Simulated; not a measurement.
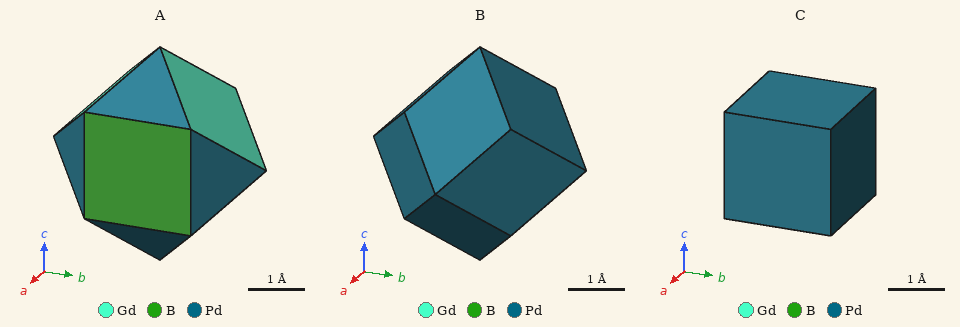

Computed Voronoi cells of the 3 sites of this structure, drawn to one scale and in one orientation; each face has the colour of the neighbour behind it.

GdBPd3, space group Pm-3m (No. 221), a = 4.146 Å, b = 4.146 Å, c = 4.146 Å, α = 90.00°, β = 90.00°, γ = 90.00°

```csv
site,Wyckoff,x,y,z
Gd,1a,0.0000,0.0000,0.0000
B,1b,0.5000,0.5000,0.5000
Pd,3c,0.0000,0.5000,0.5000
```

Origin: a calculation's input that goes back to an entry of the Crystallography Open Database (an earlier step may have relaxed or displaced it).

**Which cell belongs to which site?**

A is Pd (14 faces above 1 % of the solid angle, 14.8 Å³, facing Gd 33 %, Pd 33 %, B 33 %); B is Gd (12 faces above 1 % of the solid angle, 17.8 Å³, facing only Pd); C is B (6 faces above 1 % of the solid angle, 8.9 Å³, facing only Pd).

Cost: the calculation behind this (5 atoms in its input) took 63 s on 2 threads (processor not recorded). The program was a development build.
